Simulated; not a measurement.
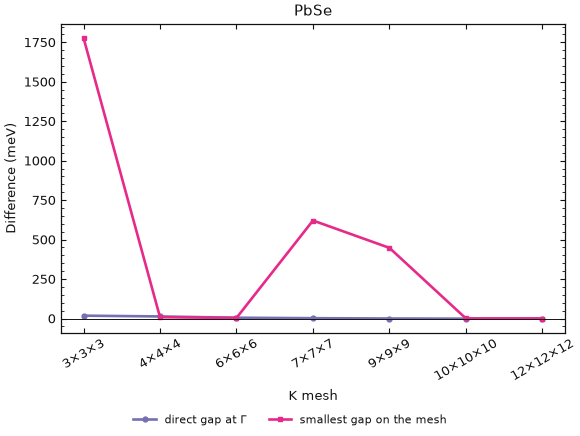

Gaps of rocksalt PbSe, space group Fm-3m (No. 225), 2 atoms in the primitive cell (cubic a = 6.121 Å) as the k mesh is raised, all else fixed. The plot shows differences from the last run, and for the smallest gap from the finest mesh that holds both band edges. Method: PBEsol, JTH PAW, no spin polarisation, no spin-orbit coupling, 1800 eV cutoff, Fermi-Dirac smearing of 0.1 eV.

**How well are these gaps converged with the k mesh?**

The direct gap at Γ starts +18 meV from the last run and stays within 10 meV of it from 6×6×6 on. The smallest gap needs the band edges (L) on the mesh. The meshes that have them give 0.208 eV (4×4×4), 0.204 eV (6×6×6), 0.200 eV (10×10×10) and 0.200 eV (12×12×12), the last being the best value; the others give 1.978 eV (3×3×3), 0.821 eV (7×7×7) and 0.647 eV (9×9×9).

| k mesh | direct gap at Γ (eV) | smallest gap on the mesh (eV) |
| --- | --- | --- |
| 3×3×3 | 6.575 | 1.978 |
| 4×4×4 | 6.570 | 0.208 |
| 6×6×6 | 6.562 | 0.204 |
| 7×7×7 | 6.559 | 0.821 |
| 9×9×9 | 6.557 | 0.647 |
| 10×10×10 | 6.556 | 0.200 |
| 12×12×12 | 6.557 | 0.200 |

Spin-orbit coupling is left out, which matters for Pb and Se. The PAW data sets were made with another functional.

Run times: 7 timed runs behind this needed 1.7 to 12 s of wall time each (median 4.4 s), on 2 threads of Arm Neoverse V1. Launch command: `dft run input.yaml --threads 2 --pin off --max-ram 5632MiB --backend cpu --events-out ev --progress --plain --runs-dir out`. The hosts were shared with other jobs. The program was a development build.
